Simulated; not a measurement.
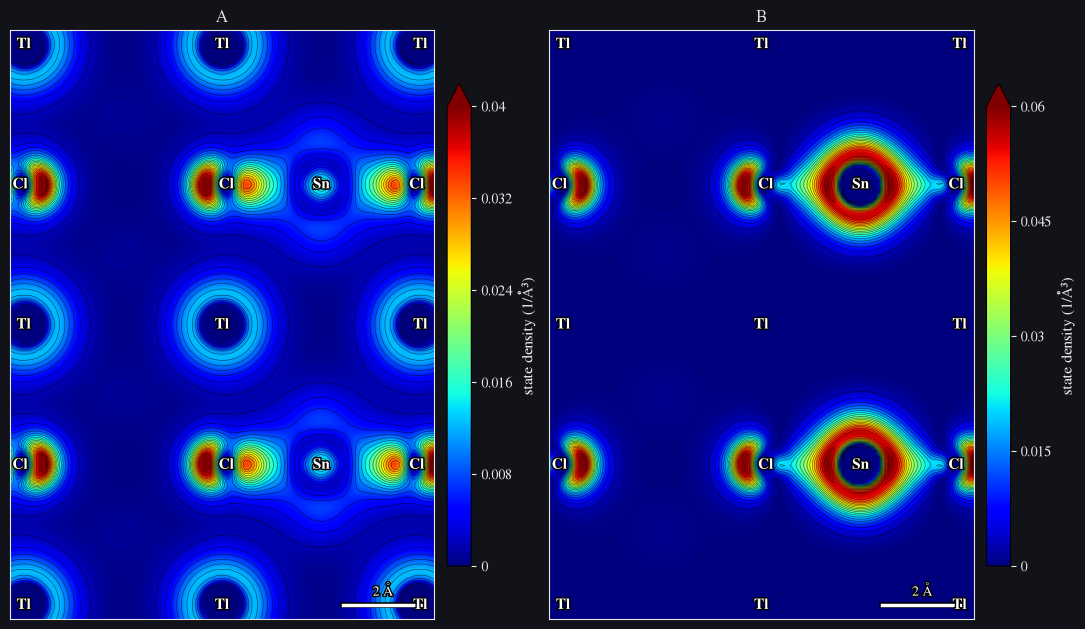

Tl2SnCl6: densities of the states in two energy windows, on the (110) plane of the conventional cell.

Space group Fm-3m; not relaxed (largest force 0.9 eV/Å); the calculation finds a residual pressure of about 4 GPa at this fixed cell. Spin-orbit coupling, left out here, splits and shifts the levels of such heavy elements, by tenths of an eV up to several eV.

Level of theory: DFT PBE, scalar-relativistic, plane waves, PAW.

In a PAW calculation such maps are meaningful between the atoms, not at the nuclei.

**The windows, about the valence-band maximum, are −6.4 to −5.9 eV and −3.8 to −2.5 eV. Which panel shows which?**

Panel A: −3.8 to −2.5 eV, the lower third of the upper valence band, mainly Cl 3p (60 %), Tl 6s (25 %) and Sn 5p (10 %).
Panel B: −6.4 to −5.9 eV, a separate group of bands, mainly Cl 3p (45 %), Sn 5s (35 %) and Cl 3s (15 %).
The characters are Löwdin shares on a minimal set of atomic orbitals.

Run time: 12 s on 2 threads of Arm Neoverse N1, on a shared host, peak memory 0.57 GiB.
